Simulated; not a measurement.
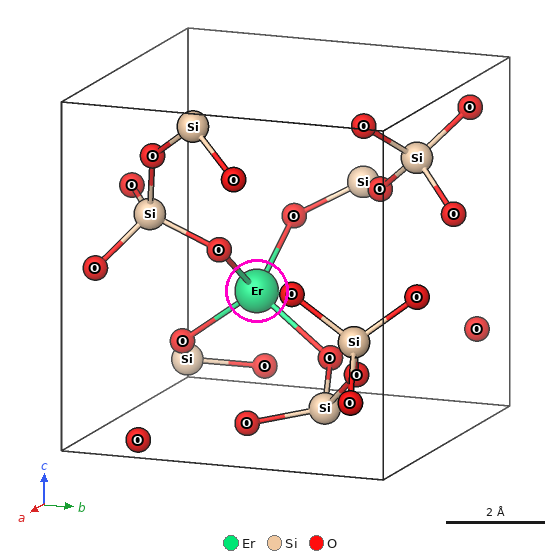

The structure above is drawn in ball-and-stick style and viewed slightly off an axis. The edges of the supercell are marked. The host is SiO₂, in a cell of 24 sites, and the cell is neutral. A ring marks the defect's site.

> Which defect is modelled here, and what are its neighbours?

Erbium on a silicon site (a substitutional impurity). It is bonded to four O in a tetrahedral arrangement at about 2.1 Å.

The atoms were relaxed in the host's cell with DFT PBE+U, scalar-relativistic, plane waves, PAW.

The PBE+U relaxation behind this (24 atoms in its input) needed 4.7 min (wall time) on 8 threads of Intel Xeon Platinum 8488C (Sapphire Rapids), with a peak memory of 2.1 GiB. The machine was shared, and the program was a development build.
